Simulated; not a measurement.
Take the following structure.

```
Ta N
1.0
     2.87566    0.00000    0.00000
     0.00000    3.34198    0.00000
     0.00000    0.00000    4.39653
Ta N
2 2
Direct
  0.00000 0.00000 0.50000
  0.50000 0.50000 0.00000
  0.00000 0.00000 0.00000
  0.50000 0.50000 0.50000
```

Before looking at a picture, describe the arrangement of atoms.

Answer. The stoichiometry is TaN. The lattice is body-centred orthorhombic and the space group Immm (No. 71). Counting shared atoms by their share gives 2 Ta, 2 N, or 4 atoms.

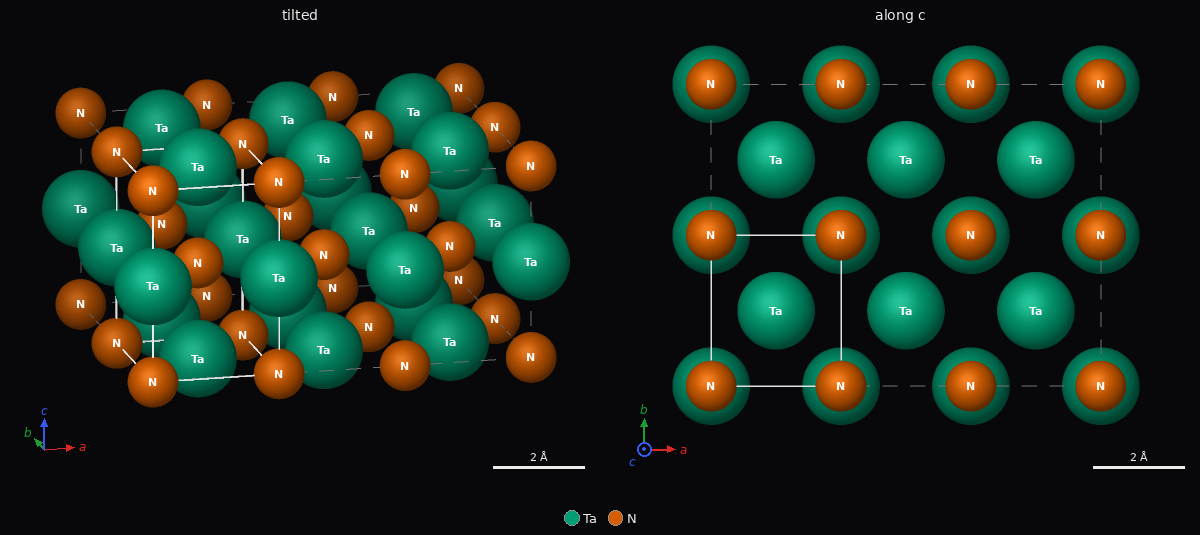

Crystal structure, spheres-only style, seen slightly off an axis and along the c axis. The solid box is one conventional unit cell, and 3×2×1 cells are shown. Colours: tantalum teal, nitrogen orange.

It goes back to a structure as deposited in the Crystallography Open Database. The cell was then strained or its atoms displaced on purpose. The program was used for an electronic-structure calculation on it.

Time and hardware: the r2SCAN single point behind this (2 atoms in its input) took 64 s of wall time on one thread of Intel Xeon Platinum 8488C (Sapphire Rapids), with a peak memory of 0.97 GiB. The host was shared, and the program was a development build.
